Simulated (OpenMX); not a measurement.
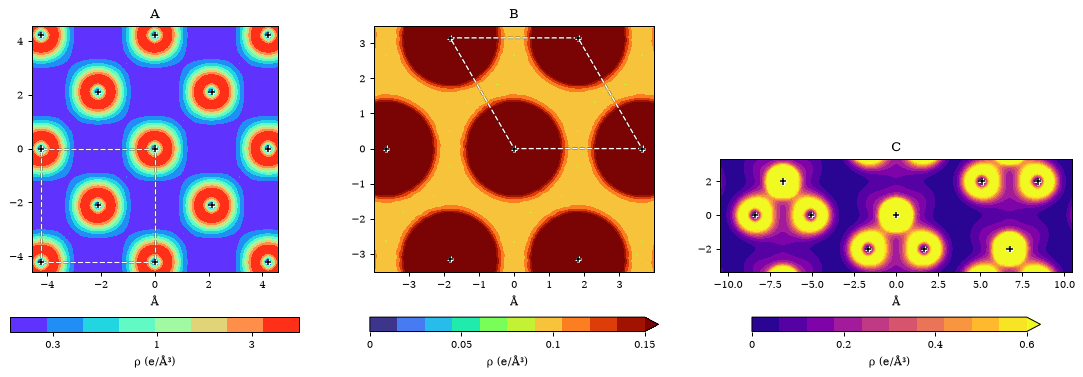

The valence pseudo-density of 3 systems, each on a plane through atoms (crosses mark nuclei in the plane).

All numbers below come from Kohn-Sham DFT of a periodic cell, PBE, OpenMX 2013 PBE set (OpenMX 3.8.5).

System 1: TaSe$_{2}$, the (110) plane of the conventional cell. Space group R3m; a structure from a database of computed crystals, not necessarily the ambient phase; computed pressure about 2 GPa in this cell.

```cif
data_structure
_symmetry_space_group_name_H-M 'P 1'
_symmetry_Int_Tables_number 1
_cell_length_a 3.4718
_cell_length_b 3.4718
_cell_length_c 20.2178
_cell_angle_alpha 90.000
_cell_angle_beta 90.000
_cell_angle_gamma 120.000
_cell_volume 211.05
loop_
_atom_site_label
_atom_site_type_symbol
_atom_site_fract_x
_atom_site_fract_y
_atom_site_fract_z
_atom_site_occupancy
Ta1 Ta 0.00000 0.00000 0.99994 1
Ta2 Ta 0.66667 0.33333 0.33327 1
Ta3 Ta 0.33333 0.66667 0.66660 1
Se1 Se 0.33333 0.66667 0.25084 1
Se2 Se 0.00000 0.00000 0.58417 1
Se3 Se 0.66667 0.33333 0.91750 1
Se4 Se 0.66667 0.33333 0.08222 1
Se5 Se 0.33333 0.66667 0.41556 1
Se6 Se 0.00000 0.00000 0.74889 1
```

System 2: Ta, the (001) plane of the conventional cell. Space group Fm-3m.

```
Ta
1.0
     4.22000    0.00000    0.00000
     0.00000    4.22000    0.00000
     0.00000    0.00000    4.22000
Ta
4
Cartesian
  0.0000 0.0000 0.0000
  2.1100 2.1100 0.0000
  2.1100 0.0000 2.1100
  0.0000 2.1100 2.1100
```

System 3: Y, the (001) plane of the conventional cell. Space group P6₃/mmc; a structure from a database of computed crystals, not necessarily the ambient phase.

Q: Which map belongs to which system?

A: Panel A is system 2, Ta: the plane holds Ta. Ta–Ta (2.98 Å): ρ is about 0.28 e/Å³ halfway. Panel B is system 3, Y: the plane holds Y. Y–Y (3.64 Å): ρ at the midpoint is about 0.09 e/Å³. Panel C is system 1, TaSe$_{2}$: the plane holds Ta and Se. Ta–Se (2.60 Å): ρ at the midpoint is about 0.45 e/Å³.

Wall times: PBE single point (2 runs), 72 s to 2 min each; PBE band structure (4 atoms), 5.4 min. They ran on one thread of various Arm Neoverse processors. Launch command of the longest: `openmx Y.dat -nt 1 > Y.std`. This isn't a like-for-like benchmark. The hosts were shared with other jobs.
